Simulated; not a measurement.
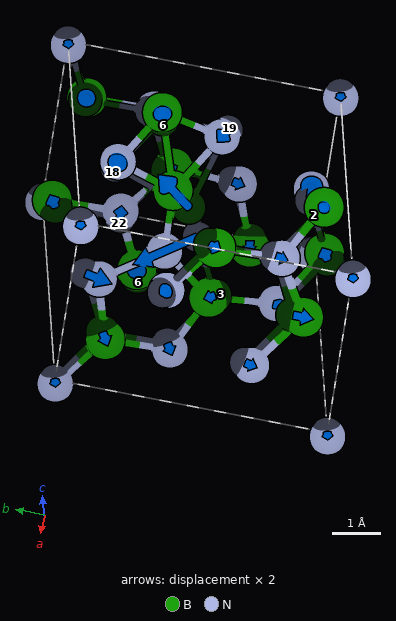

This is a relaxation of a defect cell of composition B₁₁N₁₂ (started half-way along a vacancy jump, in the symmetry of that start). The starting structure is drawn faded, the final one solid; blue arrows show the displacements, magnified 2 times.

Style: ball-and-stick. Shown: the cell of the calculation (origin shifted), from a free direction.

All numbers below come from an electronic-structure code, DFT PBEsol, scalar-relativistic, plane waves, PAW. Settings: plane-wave cutoff 420 eV; k-point mesh 4 × 4 × 4; occupations gaussian; smearing width 0.05 eV; no spin polarisation; atoms relaxed in a fixed cell; force threshold 0.02 eV/Å; at most 60 steps.

What happened in the run?

Answer. An N atom moves most: 0.76 Å along [1 3 −2]. Largest moves by element: N 0.76 Å, B 0.61 Å. The lattice vectors keep their values. Near-neighbour distances that change, for instance: N–N 2.504 → 1.504 Å, B–N 0.723 → 1.437 Å, B–B 2.169 → 2.708 Å, B–N 1.913 → 1.444 Å. New near contacts form: N–N (2.50 → 1.50 Å). Among the angles between lasting bonds that change: B–N–B 179.8° → 133.8°, N–B–N 139.1° → 117.1°, N–B–N 120.0° → 139.5°. After 13 geometry steps the energy has fallen by 40.833 eV per cell of the calculation. The largest force component goes from 190 to 0.013 eV/Å.

Limits of the set-up: the cell has an odd number of electrons but was run without spin polarisation; the periodic images lie only 6.3 Å apart, so the values are limited by the cell's size.

Time and hardware: the PBEsol relaxation behind this (23 atoms in its input) took 6.3 min of wall time on 4 threads of Arm Neoverse V1, with a peak memory of 0.99 GiB. Command: `dft run input.yaml --threads 4 --pin off --max-ram 9216MiB --backend cpu --events-out ev --progress --plain --runs-dir out`. The host was shared, and the program was a development build.
